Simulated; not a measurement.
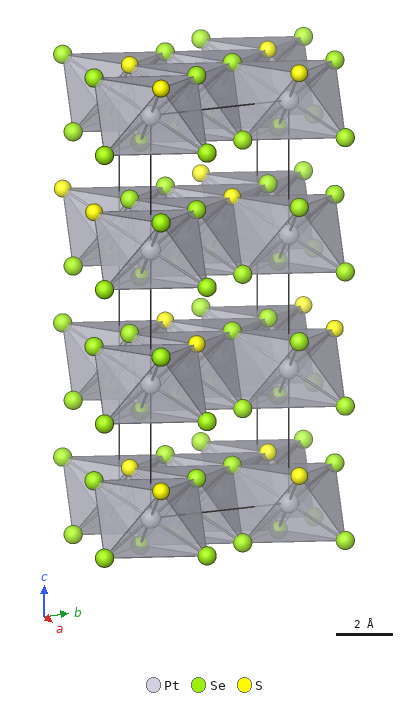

Figure 1. The structure as given in the input (polyhedral view of the cell 3 times as large as that of the calculation, set on its symmetry axes, seen slightly off an axis; polyhedra are completed across the faces of the cell).

## Run report: Pt₃Se₅S, geometry relaxation (part 1 of 2)

- system: Pt₃Se₅S (R3, 9 atoms in the cell)
- method: DFT PBEsol, scalar-relativistic, plane waves, PAW, no spin polarisation

The structure derives from a Materials Project entry. It belongs to a series of runs on one base structure; here: 1 of 6 Se sites taken by S, cell and atoms relaxed.

## The program's output
```
Engine: dft, x86_64-unknown-linux-gnu
Pseudopotentials: kind: paw
Pseudopotential: Pt, paw, valence charge 18, recommended cutoff 420 eV (normal), Pt.paw
Pseudopotential: Se, paw, valence charge 16, recommended cutoff 420 eV (normal), Se.paw
Pseudopotential: S, paw, valence charge 6, recommended cutoff 420 eV (normal), S.paw
Functional definition: PBEsol
  exchange = pbesol_x
  correlation = pbesol_c
Crystal: 9 atoms, lattice volume = 175.106 Å³
Basis set: ecut = 420 eV, 3455 PW (Γ), exchange–correlation on 90×90×90 points (8 copies of the dense FFT grid, shifted against one another)
Bands: 84, of which v1, the nominal top of the filled ones, is band 70 counted from 1 (69 counted from 0)
Symmetry: 3 space group operations
Space group: R3 (ITA 146), of the structure as read, at distance tolerance 5.6e-5 Å
k-points: 40 of 216 (time reversal used)
Non-local potential: Pt, projectors of the file, l = 0: 3, l = 1: 2, l = 2: 2, l = 3: 1
Non-local potential: Se, projectors of the file, l = 0: 2, l = 1: 2, l = 2: 3, l = 3: 1
Non-local potential: S, projectors of the file, l = 0: 2, l = 1: 2, l = 2: 2
PAW form: soft (Blöchl's): semilocal exchange-correlation on the pseudo side does not see the compensation charge
PAW frozen core: Pt, regenerated for the run's functional, and the local potential with it (the file was generated under x = pbe(κ = 0.804, μ = 0.2195149727645171), c = pbe(β = 0.06672455060314922))
PAW frozen core: Se, regenerated for the run's functional, and the local potential with it (the file was generated under x = pbe(κ = 0.804, μ = 0.2195149727645171), c = pbe(β = 0.06672455060314922))
PAW frozen core: S, regenerated for the run's functional, and the local potential with it (the file was generated under x = pbe(κ = 0.804, μ = 0.2195149727645171), c = pbe(β = 0.06672455060314922))
PAW one-centre angular grid: Pt, 590 points (default); XC on 64 Gauss nodes
PAW one-centre angular grid: Se, 590 points (default); XC on 64 Gauss nodes
PAW one-centre angular grid: S, 110 points (default); XC on 64 Gauss nodes
Initial density: superposition of atomic densities (neutral atoms: chi_scale 0, normalization atom), corrected by the library's trained network
Initial wavefunctions: pseudopotential atomic-orbital guess
Functional: x = pbesol(κ = 0.804, μ = 0.12345679012345678), c = pbesol(β = 0.046)
SCF iter   1: F=—  HF=-65160.978955 eV  |F-HF|=—  |Δ(HF+E_count)|=         —  Δρ=3.94e-3  dr2=3.22e-2  ethr=1.77e-3  ⟨swp⟩=5.2  Hψ=11493  notcnv=0  defer=34
preconditioner: auto → LDOS  [metal: Δε(μ)=0.028 eV  Ē_g=9.857 eV  σ=0.100 eV  W_gap=0.16  n_scr=58 (ndim 8)  ℏωp=22.8 eV  f_vac=0.021  D(μ)=2.72/eV (n_scr^D=14)  β→1.0]
SCF iter   2: F=—  HF=-65160.978181 eV  |F-HF|=—  |Δ(HF+E_count)|=   7.74e-4  Δρ=2.35e-3  dr2=1.16e-2  ethr=2.30e-5  ⟨swp⟩=2.0  Hψ=6806  notcnv=0  defer=230
SCF iter   3: F=—  HF=-65160.972894 eV  |F-HF|=—  |Δ(HF+E_count)|=   5.29e-3  Δρ=4.14e-4  dr2=4.61e-4  ethr=8.29e-6  ⟨swp⟩=2.0  Hψ=5734  notcnv=0  defer=230
SCF iter   4: F=—  HF=-65160.972792 eV  |F-HF|=—  |Δ(HF+E_count)|=   1.02e-4  Δρ=1.02e-4  dr2=2.13e-5  ethr=3.29e-7  ⟨swp⟩=3.0  Hψ=5779  notcnv=0  defer=230
SCF iter   5: F=—  HF=-65160.972943 eV  |F-HF|=—  |Δ(HF+E_count)|=   1.50e-4  Δρ=2.35e-5  dr2=7.40e-7  ethr=1.52e-8  ⟨swp⟩=2.0  Hψ=4371  notcnv=0  defer=230
SCF iter   6: F=-65160.972943 eV  HF=-65160.972943 eV  |F-HF|=3.75e-8  |Δ(HF+E_count)|=   5.79e-7  Δρ=6.27e-6  dr2=8.45e-8  ethr=7.14e-11  ⟨swp⟩=13.2  Hψ=28275  notcnv=0
SCF 1 converged in 6 iterations: F = -65160.972943 eV  dr2 = 8.45e-8
  greatest PAW one-centre occupation: 1.000 electrons in one spin orbital (limit 2), on the Pt atom at site 1 (counted from 0), in its partial waves of l = 0
relax step   1: F+E_penalty+E_count = -65160.97294343 eV  Δ(F+E_penalty+E_count) = +0.000e0 eV  max|allowed force component| = 8.440e-1 eV/Å  Δτ_max = 0.0000 Å  P = +0.345 GPa  Ω = 175.106 Å³  (6 SCF iters, dr2 threshold 1.00e-7 eV, accepted)
Crystal: 9 atoms, lattice volume = 175.731 Å³
Initial density: handed on by an earlier stage of this run
Initial wavefunctions: those handed on with the density
iter 1 solved again at ethr=1.80e-5 eV; its pass at ethr=3.10e-3 eV (dr2=2.52e-2 eV) is discarded
SCF iter   1: F=—  HF=-65161.064952 eV  |F-HF|=—  |Δ(HF+E_count)|=         —  Δρ=7.99e-3  dr2=2.58e-2  ethr=1.80e-5  ⟨swp⟩=2.0  Hψ=13228  notcnv=0
preconditioner: auto → LDOS  [metal: Δε(μ)=0.037 eV  Ē_g=9.826 eV  σ=0.100 eV  W_gap=0.20  n_scr=58 (ndim 8)  ℏωp=22.8 eV  f_vac=0.017  D(μ)=2.72/eV (n_scr^D=14)  β→1.0]
SCF iter   2: F=—  HF=-65161.062160 eV  |F-HF|=—  |Δ(HF+E_count)|=   2.79e-3  Δρ=1.30e-3  dr2=5.42e-3  ethr=1.80e-5  ⟨swp⟩=2.0  Hψ=4854  notcnv=0
SCF iter   3: F=—  HF=-65161.061137 eV  |F-HF|=—  |Δ(HF+E_count)|=   1.02e-3  Δρ=6.31e-4  dr2=1.90e-3  ethr=3.87e-6  ⟨swp⟩=2.0  Hψ=5567  notcnv=0
SCF iter   4: F=—  HF=-65161.060610 eV  |F-HF|=—  |Δ(HF+E_count)|=   5.28e-4  Δρ=1.60e-4  dr2=7.68e-5  ethr=1.35e-6  ⟨swp⟩=2.0  Hψ=4445  notcnv=0
SCF iter   5: F=—  HF=-65161.060746 eV  |F-HF|=—  |Δ(HF+E_count)|=   1.36e-4  Δρ=3.12e-5  dr2=2.49e-6  ethr=5.48e-8  ⟨swp⟩=2.0  Hψ=4485  notcnv=0
SCF iter   6: F=-65161.060745 eV  HF=-65161.060745 eV  |F-HF|=6.46e-8  |Δ(HF+E_count)|=   5.21e-7  Δρ=7.18e-6  dr2=1.20e-7  ethr=6.43e-10  ⟨swp⟩=9.9  Hψ=27416  notcnv=0
SCF 2 converged in 6 iterations: F = -65161.060745 eV  dr2 = 1.20e-7
  greatest PAW one-centre occupation: 1.000 electrons in one spin orbital (limit 2), on the Pt atom at site 2 (counted from 0), in its partial waves of l = 0
relax step   2: F+E_penalty+E_count = -65161.06074521 eV  Δ(F+E_penalty+E_count) = -8.780e-2 eV  max|allowed force component| = 1.342e-1 eV/Å  Δτ_max = 0.0830 Å  P = -0.551 GPa  Ω = 175.731 Å³  energy of the carried Pulay correction = -1.254e-4 eV  (6 SCF iters, dr2 threshold 9.00e-7 eV, accepted)
Crystal: 9 atoms, lattice volume = 175.376 Å³
Basis set: ecut = 420 eV, 3461 PW (Γ), exchange–correlation on 90×90×90 points (8 copies of the dense FFT grid, shifted against one another)
iter 1 solved again at ethr=4.76e-6 eV; its pass at ethr=3.10e-3 eV (dr2=6.66e-3 eV) is discarded
SCF iter   1: F=—  HF=-65161.062980 eV  |F-HF|=—  |Δ(HF+E_count)|=         —  Δρ=3.14e-3  dr2=6.54e-3  ethr=4.76e-6  ⟨swp⟩=2.0  Hψ=12227  notcnv=0
preconditioner: auto → LDOS  [metal: Δε(μ)=0.044 eV  Ē_g=9.859 eV  σ=0.100 eV  W_gap=0.24  n_scr=58 (ndim 8)  ℏωp=22.8 eV  f_vac=0.018  D(μ)=2.70/eV (n_scr^D=14)  β→1.0]
SCF iter   2: F=—  HF=-65161.061934 eV  |F-HF|=—  |Δ(HF+E_count)|=   1.05e-3  Δρ=8.22e-4  dr2=1.89e-3  ethr=4.67e-6  ⟨swp⟩=2.0  Hψ=4685  notcnv=0
SCF iter   3: F=—  HF=-65161.061457 eV  |F-HF|=—  |Δ(HF+E_count)|=   4.77e-4  Δρ=2.76e-4  dr2=3.70e-4  ethr=1.35e-6  ⟨swp⟩=2.0  Hψ=4671  notcnv=0
SCF iter   4: F=—  HF=-65161.061514 eV  |F-HF|=—  |Δ(HF+E_count)|=   5.68e-5  Δρ=6.33e-5  dr2=6.22e-6  ethr=2.64e-7  ⟨swp⟩=2.0  Hψ=4445  notcnv=0
SCF iter   5: F=-65161.061512 eV  HF=-65161.061512 eV  |F-HF|=1.24e-10  |Δ(HF+E_count)|=   1.93e-6  Δρ=1.24e-5  dr2=1.22e-7  ethr=6.43e-10  ⟨swp⟩=11.0  Hψ=28480  notcnv=0
SCF 3 converged in 5 iterations: F = -65161.061512 eV  dr2 = 1.22e-7
relax step   3: F+E_penalty+E_count = -65161.06151188 eV  Δ(F+E_penalty+E_count) = -7.667e-4 eV  max|allowed force component| = 1.763e-1 eV/Å  Δτ_max = 0.0352 Å  P = +0.174 GPa  Ω = 175.376 Å³  energy of the carried Pulay correction = -5.420e-5 eV  (5 SCF iters, dr2 threshold 9.00e-7 eV, accepted)
Crystal: 9 atoms, lattice volume = 175.619 Å³
iter 1 solved again at ethr=1.26e-6 eV; its pass at ethr=3.10e-3 eV (dr2=1.77e-3 eV) is discarded
SCF iter   1: F=—  HF=-65161.066036 eV  |F-HF|=—  |Δ(HF+E_count)|=         —  Δρ=1.83e-3  dr2=1.75e-3  ethr=1.26e-6  ⟨swp⟩=2.0  Hψ=11929  notcnv=0
preconditioner: auto → LDOS  [metal: Δε(μ)=0.037 eV  Ē_g=9.853 eV  σ=0.100 eV  W_gap=0.21  n_scr=58 (ndim 8)  ℏωp=22.8 eV  f_vac=0.018  D(μ)=2.71/eV (n_scr^D=14)  β→1.0]
SCF iter   2: F=—  HF=-65161.065743 eV  |F-HF|=—  |Δ(HF+E_count)|=   2.93e-4  Δρ=4.08e-4  dr2=4.59e-4  ethr=1.25e-6  ⟨swp⟩=2.0  Hψ=5005  notcnv=0
SCF iter   3: F=—  HF=-65161.065782 eV  |F-HF|=—  |Δ(HF+E_count)|=   3.92e-5  Δρ=1.58e-4  dr2=1.24e-4  ethr=3.28e-7  ⟨swp⟩=2.0  Hψ=5006  notcnv=0
SCF iter   4: F=—  HF=-65161.065746 eV  |F-HF|=—  |Δ(HF+E_count)|=   3.63e-5  Δρ=3.54e-5  dr2=2.07e-6  ethr=8.86e-8  ⟨swp⟩=2.0  Hψ=4445  notcnv=0
SCF iter   5: F=-65161.065745 eV  HF=-65161.065745 eV  |F-HF|=2.06e-8  |Δ(HF+E_count)|=   7.76e-7  Δρ=6.79e-6  dr2=4.94e-8  ethr=6.43e-10  ⟨swp⟩=9.5  Hψ=27210  notcnv=0
SCF 4 converged in 5 iterations: F = -65161.065745 eV  dr2 = 4.94e-8
relax step   4: F+E_penalty+E_count = -65161.06574475 eV  Δ(F+E_penalty+E_count) = -4.233e-3 eV  max|allowed force component| = 1.294e-2 eV/Å  Δτ_max = 0.0190 Å  P = +0.061 GPa  Ω = 175.619 Å³  energy of the carried Pulay correction = -1.029e-4 eV  (5 SCF iters, dr2 threshold 9.00e-7 eV, accepted)
Initial wavefunctions: pseudopotential atomic-orbital guess (no wavefunctions were taken with the density)
iter 1 solved again at ethr=1.10e-7 eV; its pass at ethr=3.10e-3 eV (dr2=1.55e-4 eV) is discarded
SCF iter   1: F=—  HF=-65161.065468 eV  |F-HF|=—  |Δ(HF+E_count)|=         —  Δρ=1.73e-4  dr2=1.14e-6  ethr=1.10e-7  ⟨swp⟩=3.0  Hψ=19533  notcnv=0
SCF iter   2: F=—  HF=-65161.065849 eV  |F-HF|=—  |Δ(HF+E_count)|=   3.81e-4  Δρ=3.35e-6  dr2=3.96e-8  ethr=8.12e-10  ⟨swp⟩=2.0  Hψ=5678  notcnv=0
SCF iter   3: F=—  HF=-65161.065849 eV  |F-HF|=—  |Δ(HF+E_count)|=   5.46e-9  Δρ=3.45e-6  dr2=5.70e-8  ethr=2.83e-11  ⟨swp⟩=2.0  Hψ=5842  notcnv=0
SCF iter   4: F=—  HF=-65161.065849 eV  |F-HF|=—  |Δ(HF+E_count)|=   1.74e-8  Δρ=6.31e-7  dr2=1.12e-9  ethr=2.83e-11  ⟨swp⟩=2.0  Hψ=4567  notcnv=0
SCF iter   5: F=-65161.065849 eV  HF=-65161.065849 eV  |F-HF|=7.28e-12  |Δ(HF+E_count)|=  3.78e-10  Δρ=1.02e-7  dr2=2.36e-11  ethr=1.00e-12  ⟨swp⟩=7.2  Hψ=16822  notcnv=0
SCF 5 converged in 5 iterations: F = -65161.065849 eV  dr2 = 2.36e-11
relax step   5: F+E_penalty+E_count = -65161.06584902 eV  Δ(F+E_penalty+E_count) = -1.043e-4 eV  max|allowed force component| = 1.291e-2 eV/Å  Δτ_max = 0.0000 Å  P = +0.060 GPa  Ω = 175.619 Å³  stress off target by 8.44e-2 GPa  SCF on the basis re-selected at this cell (its energy is not comparable with the rows above)  (5 SCF iters)
```

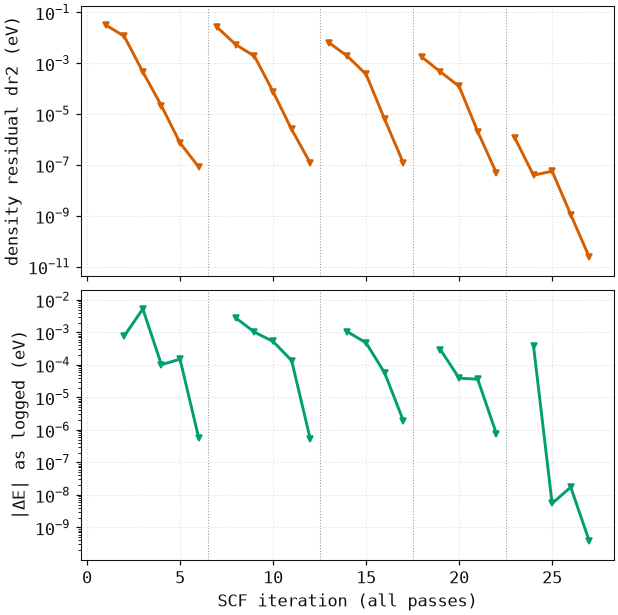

Figure 2. Convergence of the self-consistent field: density residual dr2 and size of the energy change against the SCF iteration. The dotted lines part the SCF passes of the relaxation: geometry steps, rejected trials and re-solves on a re-selected basis. The 5 passes take 5 to 6 iterations each, 27 in all.

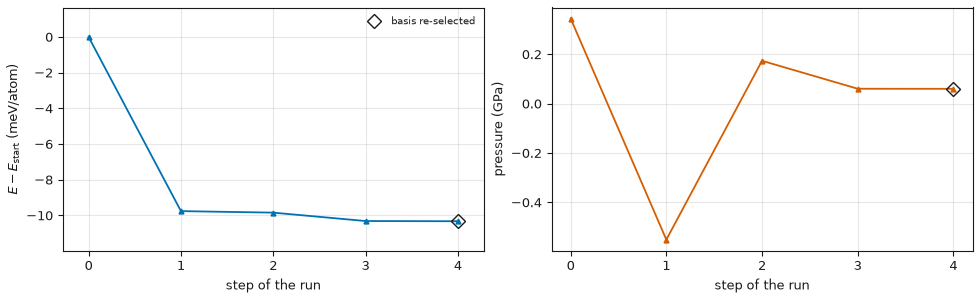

Figure 3. Progress of the relaxation, step by step (the first geometry is step 0 here and step 1 in the log).

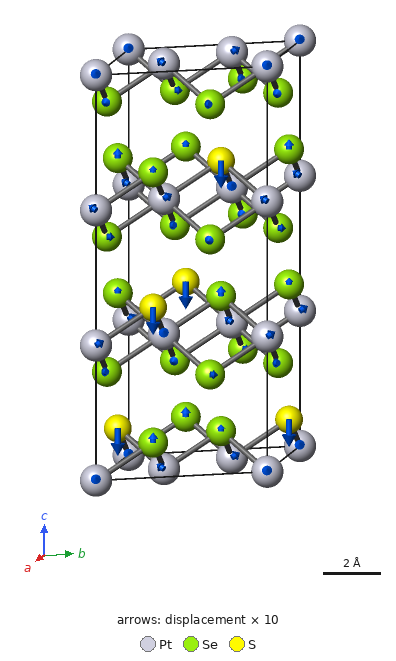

Figure 4. The starting structure with the displacements (without the part carried along by the change of the cell) as blue arrows, magnified 10 times (ball-and-stick view of the cell 3 times as large as that of the calculation, set on its symmetry axes, seen slightly off an axis). The energy falls by 10.3 meV per atom in 3 geometry steps. The largest force component goes from 0.84 to 0.013 eV/Å. The pressure goes from 0.35 to 0.06 GPa. The largest move relative to the cell is that of S5, 0.100 Å. By element the largest moves are S 0.100 Å, Se 0.036 Å, Pt 0.036 Å. Cell: a = b 6.457 → 6.456 Å (0.0 %), c 14.547 → 14.596 Å (+0.3 %). Volume +0.3 %. Among the contacts that change: Pt1–S5 2.492 → 2.410 Å, Pt1–Se4 2.492 → 2.515 Å, Pt1–Se9 2.492 → 2.506 Å, Pt1–Se7 2.492 → 2.503 Å. Among the angles that change: Pt1–S5–Pt2 96.8° → 99.3°, Pt1–Se7–Pt2 96.8° → 94.4°, S5–Pt3–Se7 180.0° → 177.7°. The space group stays R3 (No. 146). A last SCF at the same geometry on a re-selected plane-wave basis shifts the energy by next to nothing (0.0 meV per atom). (Atoms are counted from 1 in the order of the input.)

```
basis re-selected at this cell: Δ(F+E_penalty+E_count) = -1.043e-4 eV, ΔP = -0.000 GPa vs the last step (what re-selecting the basis moved, of the pressure what is left beyond the Pulay correction that the steps carried, after the strain that the cell walked since its last selection, with what the two solves' SCF thresholds leave and, on support functions, any second-order correction that the steps lacked; it is no measure of the basis error at this ecutwfc). This SCF's stress stands 8.44e-2 GPa from its target on what of the cell is left free (relax.cell.stress_tol is 1.50e-1 GPa) and its largest allowed force component is 1.29e-2 eV/Å (relax.f_tol is 1.50e-2 eV/Å): within both
SCF converged after 5 iterations
Free energy (F): -65161.065849 eV
Harris-Foulkes:  -65161.065849 eV  (|F-HF|=7.28e-12)
Internal energy: -65161.052309 eV  (E = F + TS)
E sigma→0 (E₀):  -65161.059079 eV
Entropy (-TS):   -0.013540 eV (-1.504 meV/atom)
Fermi energy:    13.254410 eV
--- Per-component energies (eV) ---
  E_band       = -2533.554298
  E_kinetic    = 2611.800430
  E_local      = -18253.486369  (includes V_loc(G=0)·N_el)
  E_nonlocal   = -2321.998518
  E_hartree    = 8356.999151
  E_xc         = -1394.718335
  E_vxc        = -1486.470575  (∫ρ·V_xc dr)
  E_paw        = -37876.300170  (= ΣΔE_a)
  E_vpaw       = 202.604572  (= ΣTr[D̂ρ^β])
  E_aug_tail   = -0.002420  (compensation charges beyond the density's cutoff)
  E_ewald      = -16289.311223
  E_core_change = 5.965145  (= ΣΔE_core)
  E_smearing   = -0.013540  (= −TS)
  E_closure    = -0.000000  (closes the sum)
  Σ components = -65161.065849   (vs F -65161.065849, Δ=0.00e0)
--- Forces (eV/Å), atoms counted from 1 ---
  atom   1  Pt    -0.00417781     0.00163165     0.00523422
  atom   2  Pt     0.00067585    -0.00443392     0.00523422
  atom   3  Pt     0.00350196     0.00280226     0.00523422
  atom   4  Se     0.00000000    -0.00000000    -0.01190720
  atom   5  S     -0.00000000     0.00000000    -0.00901005
  atom   6  Se     0.00000000    -0.00000000    -0.01290614
  atom   7  Se    -0.00527257    -0.00532875     0.00604034
  atom   8  Se    -0.00197855     0.00723056     0.00604034
  atom   9  Se     0.00725112    -0.00190181     0.00604034
  max |Σ_I F_I| component: 2.71e-7 eV/Å
--- Stress (GPa, compression-positive) ---
        0.048389       0.000000       0.000000
       -0.000000       0.048389      -0.000000
        0.000000      -0.000000       0.084429
  P = ⅓ Tr σ = 0.0604 GPa (0.604 kbar)
--- Band table (eV; the first three rows and the last of 40) ---
```

The PBEsol cell relaxation behind this (9 atoms in its input) needed 62 s (wall time) on 2 threads of AMD EPYC 9R45 (Zen 5), with a peak memory of 0.85 GiB. The command was `dft run input.yaml --threads 2 --pin off --max-ram 5120MiB --backend cpu --events-out ev --progress --plain --runs-dir out`. The host was shared, and the program was a development build.
